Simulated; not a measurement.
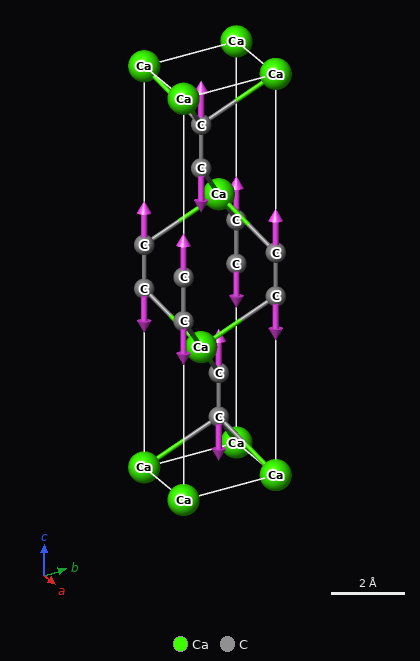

Phonons of solid CaC2 relaxed at 4 GPa, space group R-3m (No. 166), at the zone centre. The optical levels lie at 266, 290 (×2), 327 (×2), 1954 cm⁻¹. One mode is drawn. The pink arrows give the relative displacements of the atoms. A ball-and-stick model of the conventional cell (3 times the calculation's cell), seen slightly off an axis. Lengths and directions refer to the drawn axes.

Method: DFT LDA, scalar-relativistic, plane waves, PAW. Set-up: plane-wave cutoff 420 eV; k-point mesh 9 × 9 × 9; occupations fixed; target pressure 4 GPa; no spin polarisation.

Frequencies are those without the non-analytic (LO–TO) term.

**Which of these frequencies is the drawn mode's?**

The level at 1954 cm⁻¹. This is the A₁g mode, the highest optical level, Raman-active by symmetry. The Ca atoms stay at rest; all motion is along c; atoms of one kind move against one another, with no net shift of their sublattice; it stretches short C–C bonds (1.24 Å).

Time and hardware: the LDA phonon run behind this took 46 s of wall time on one thread (processor not recorded). The program was a development build.
